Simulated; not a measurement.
System: Si₂Mo.

Space group I4/mmm; the calculation finds a residual pressure of about 2 GPa at this fixed cell.

```
Si Mo
1.0
     3.20000    0.00000    0.00000
     0.00000    3.20000    0.00000
     0.00000    0.00000    7.86100
Si Mo
4 2
Direct
  0.00000 0.00000 0.33300
  0.50000 0.50000 0.83300
  0.50000 0.50000 0.16700
  0.00000 0.00000 0.66700
  0.00000 0.00000 0.00000
  0.50000 0.50000 0.50000
```

Level of theory: DFT PBE, scalar-relativistic, plane waves, PAW.

What makes up the frontier states of this crystal?

The calculation finds no gap at the Fermi level.
The states at the Fermi level: Mo 4d (65 %) and Si 3p (30 %) by Löwdin projection on a minimal orbital set; in space Mo about 65 % and Si about 35 %.

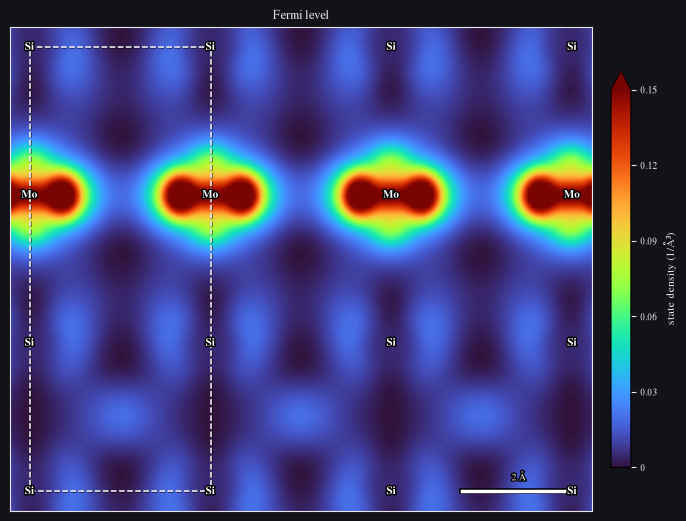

Computed densities of these states (window −0.25 to +0.25 eV about the Fermi level) on the (100) plane of the conventional cell.

Core electrons are frozen (PAW), so the fields are smoothed inside the atomic spheres.

The run took 6.5 s on 2 threads of Arm Neoverse N1 (shared host), peak memory 0.4 GiB.
